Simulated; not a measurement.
System: SiO₂, space group R32 (No. 155).

Input file:
```
crystal:
  lattice:
    - [3.9619877095, 2.2874546706, 2.6065188593]
    - [-3.9619877095, 2.2874546706, 2.6065188593]
    - [0.0, -4.5749093412, 2.6065188593]
  atoms:
    - { symbol: Si, position: [0.7153624008, 0.2846375992, 0.5] }
    - { symbol: Si, position: [0.5, 0.7153624008, 0.2846375992] }
    - { symbol: Si, position: [0.2846375992, 0.5, 0.7153624008] }
    - { symbol: O, position: [0.3090247473, 0.6909752527, 0.5] }
    - { symbol: O, position: [0.5, 0.3090247473, 0.6909752527] }
    - { symbol: O, position: [0.6909752527, 0.5, 0.3090247473] }
    - { symbol: O, position: [0.0, 0.3334793844, 0.6665206156] }
    - { symbol: O, position: [0.6665206156, 0.0, 0.3334793844] }
    - { symbol: O, position: [0.3334793844, 0.6665206156, 0.0] }
basis:
  ecutwfc: 420
kpoints:
  mp_grid: { grid: [6, 6, 6] }
hamiltonian:
  xc: lda
scf:
  occupations: { method: fixed }
output:
  forces: true
  stress: true
  eigenvalues: true
  polarization: {}
elastic:
  mode: relaxed_ion
  stencil: two_point
```

Launched with:
```bash
dft run input.yaml --threads 4 --pin off --max-ram 12288MiB --backend cpu --events-out ev --progress --plain --runs-dir out
```

Method: proper piezoelectric stress tensor of an insulator from Berry phases at small strains, Voigt columns xx yy zz yz xz xy, Cartesian axes of the cell vectors; plane waves with PAW datasets, Γ-centred k mesh. Level: LDA, no spin polarisation.

```csv
setting,value
wave cutoff,420 eV
k mesh,6×6×6
occupations,fixed
pressure,0 GPa
ions,relaxed
strain amplitude,0.002
```

What does the calculation give for the piezoelectric tensor e in Voigt notation?

The largest components, equal in size at 0.030 C/m², are e11, e12 and e26. Five components exceed 1 % of the largest: e11 = 0.030, e12 = −0.030, e14 = 0.022, e25 = −0.022, e26 = −0.030 C/m².

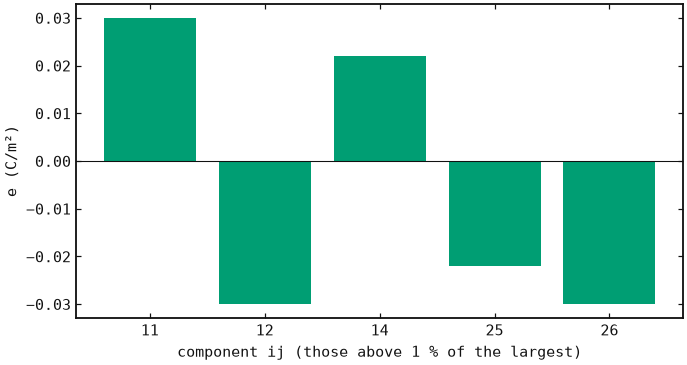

The LDA elastic-constant run behind this (9 atoms in its input) needed 2 min on 4 threads of Intel Xeon 6975P-C (Granite Rapids), with a peak memory of 0.74 GiB. The host was shared, so the time is rough. The program was a development build.
